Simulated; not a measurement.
# MgRh: 8 runs along one coordinate

System: MgRh (P4mm, 2 atoms in the cell).
Method: DFT PBEsol, scalar-relativistic, plane waves, PAW, no spin polarisation.

The 8 runs differ only in the geometry, by a shift of atoms along one path in a fixed cell. The shift s is measured from run 5: Mg1 moves along the Cartesian direction (0.00, 0.00, 1.00). The structure derives from an entry of the Crystallography Open Database.

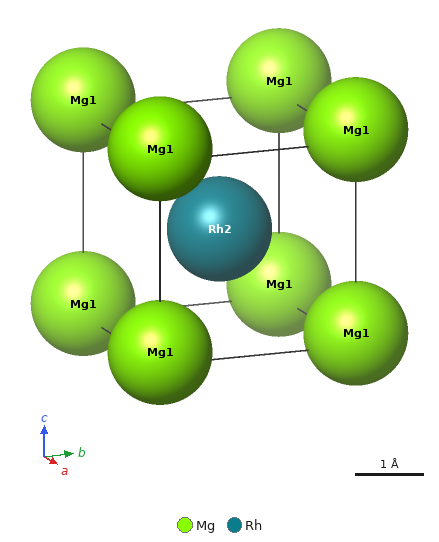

Figure 1. The structure of run 5 (spheres-only view of the cell of the calculation, seen slightly off an axis; atoms are numbered from 1 in the order of the input). An atom can appear more than once, as a periodic image.

### Input of run 5
```yaml
crystal:
  lattice:
    - [3.0992, 0.0, 0.0]
    - [0.0, 3.0992, 0.0]
    - [0.0, 0.0, 3.0992]
  atoms:
    - { symbol: Mg, position: [0.0, 0.0, 0.0604994837] }
    - { symbol: Rh, position: [0.5, 0.5, 0.5] }
basis:
  ecutwfc: 420
kpoints:
  mp_grid: { grid: [16, 16, 16] }
hamiltonian:
  xc: pbesol
scf:
  occupations: { method: gaussian, width: 0.15 }
output:
  forces: true
  stress: true
  eigenvalues: true
```

Command:
```bash
dft run input.yaml --threads 1 --pin off --max-ram 2560MiB --backend cpu --events-out ev --progress --plain --runs-dir out
```

Run 6 differs from it as follows:
```diff
-    - { symbol: Mg, position: [0.0, 0.0, 0.0604994837] }
+    - { symbol: Mg, position: [0.0, 0.0, 0.1008324729] }
```

### Results, with one run withheld

| run | shift s of Mg1 (Å) | free energy per atom, from the lowest run given (meV) | pressure (GPa) | force along the path (eV/Å) |
| --- | --- | --- | --- | --- |
| 1 | −0.6875 | 332.98 | 7.68 | 2.605 |
| 2 | −0.4375 | 81.33 | 0.62 | 1.378 |
| 3 | −0.1250 | 0.00 | −1.76 | −0.349 |
| 4 | −0.0625 | 16.36 | −1.28 | −0.697 |
| 5 | 0.0000 | 43.52 | −0.48 | −1.041 |
| 6 | 0.1250 | ? | ? | ? |
| 7 | 0.1875 | 187.90 | 3.67 | −2.024 |
| 8 | 0.2500 | 255.89 | 5.57 | −2.325 |

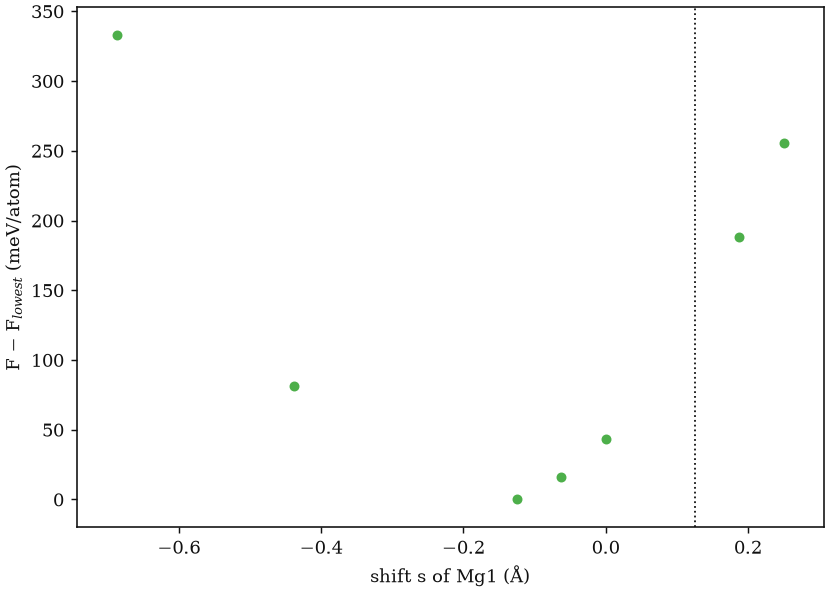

Figure 2. Free energy per atom of the runs given; the dotted line marks run 6.

Fit the runs given and predict run 6.

A cubic polynomial in the coordinate, fitted to the 7 runs given, misses them by at most 0.94 meV per atom. With x = s + 0.1250, it reads F = 0.80751 + 166.93 x + 1363.1 x² + 28.722 x³ (meV per atom). At run 6 it gives 128.18 meV per atom, and the run itself gives 129.56. The slope of the fit gives a force −dF/ds of −1.708 eV/Å along the path (summed over the atoms that move), and the printed forces give −1.707 eV/Å. The fit has its minimum at s = −0.1864 Å. The fit misses that run by 1.38 meV per atom.

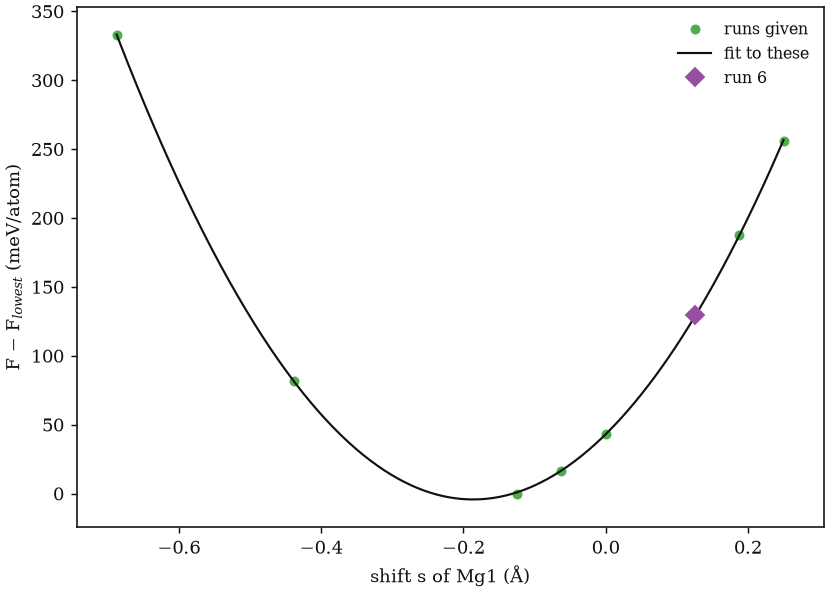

Figure 3. The fit and the withheld run.

### Output, shortened to warnings, some set-up lines, iterations and results (run 6)
```
Basis set: ecut = 420 eV, 587 PW (Γ), exchange–correlation on 48×48×48 points (8 copies of the dense FFT grid, shifted against one another)
Symmetry: 8 space group operations
k-points: 405 of 4096 (time reversal used)
Initial density: superposition of atomic densities (neutral atoms: chi_scale 0, normalization atom), corrected by the library's trained network
[...]
SCF iter   1: F=—  HF=-8251.292171 eV  |F-HF|=—  |Δ(HF+E_count)|=         —  Δρ=5.59e-3  dr2=6.99e-3  ethr=1.77e-3  ⟨swp⟩=4.9  Hψ=30673  notcnv=0
SCF iter   2: F=—  HF=-8251.291769 eV  |F-HF|=—  |Δ(HF+E_count)|=   4.02e-4  Δρ=2.74e-3  dr2=1.81e-3  ethr=2.59e-5  ⟨swp⟩=2.2  Hψ=13290  notcnv=0
SCF iter   3: F=—  HF=-8251.291342 eV  |F-HF|=—  |Δ(HF+E_count)|=   4.28e-4  Δρ=4.04e-4  dr2=2.96e-5  ethr=6.72e-6  ⟨swp⟩=2.1  Hψ=9465  notcnv=0
SCF iter   4: F=—  HF=-8251.291331 eV  |F-HF|=—  |Δ(HF+E_count)|=   1.09e-5  Δρ=1.08e-4  dr2=2.10e-6  ethr=1.10e-7  ⟨swp⟩=2.0  Hψ=9969  notcnv=0
SCF iter   5: F=—  HF=-8251.291331 eV  |F-HF|=—  |Δ(HF+E_count)|=   9.88e-9  Δρ=4.20e-5  dr2=3.31e-7  ethr=7.78e-9  ⟨swp⟩=2.2  Hψ=10123  notcnv=0
SCF iter   6: F=-8251.291331 eV  HF=-8251.291331 eV  |F-HF|=9.59e-9  |Δ(HF+E_count)|=   3.33e-8  Δρ=9.79e-6  dr2=1.41e-8  ethr=3.70e-10  ⟨swp⟩=5.5  Hψ=28849  notcnv=0
SCF 1 converged in 6 iterations: F = -8251.291331 eV  dr2 = 1.41e-8
SCF converged after 6 iterations
Free energy (F): -8251.291331 eV
Harris-Foulkes:  -8251.291331 eV  (|F-HF|=9.59e-9)
Internal energy: -8251.277118 eV  (E = F + TS)
E sigma→0 (E₀):  -8251.284224 eV
Entropy (-TS):   -0.014212 eV (-7.106 meV/atom)
Fermi energy:    13.757995 eV
--- Per-component energies (eV) ---
  E_band       = -465.576366
  E_kinetic    = 654.100863
  E_local      = -3288.780713  (includes V_loc(G=0)·N_el)
  E_nonlocal   = 455.924381
  E_hartree    = 1164.556289
  E_xc         = -250.286509
  E_vxc        = -316.473221  (∫ρ·V_xc dr)
  E_paw        = -3805.973699  (= ΣΔE_a)
  E_vpaw       = -299.462853  (= ΣTr[D̂ρ^β])
  E_aug_tail   = 0.000837  (compensation charges beyond the density's cutoff)
  E_ewald      = -3181.153630
  E_core_change = 0.335062  (= ΣΔE_core)
  E_smearing   = -0.014212  (= −TS)
  E_closure    = 0.000000  (closes the sum)
  Σ components = -8251.291331   (vs F -8251.291331, Δ=0.00e0)
--- Forces (eV/Å), atoms counted from 1 ---
  atom   1  Mg     0.00000000     0.00000000    -1.70705265
  atom   2  Rh     0.00000000     0.00000000     1.70700341
  max |Σ_I F_I| component: 4.92e-5 eV/Å
--- Stress (GPa, compression-positive) ---
        3.686821       0.000000       0.000000
        0.000000       3.686821       0.000000
        0.000000       0.000000      -1.327530
  P = ⅓ Tr σ = 2.0154 GPa (20.154 kbar)
```

Timing: 8 timed runs behind this (PBEsol single point; inputs of 2 atoms) needed 16 to 17 s of wall time each (median 17 s), on one thread of Arm Neoverse V1. The hosts were shared, and the program was a development build.
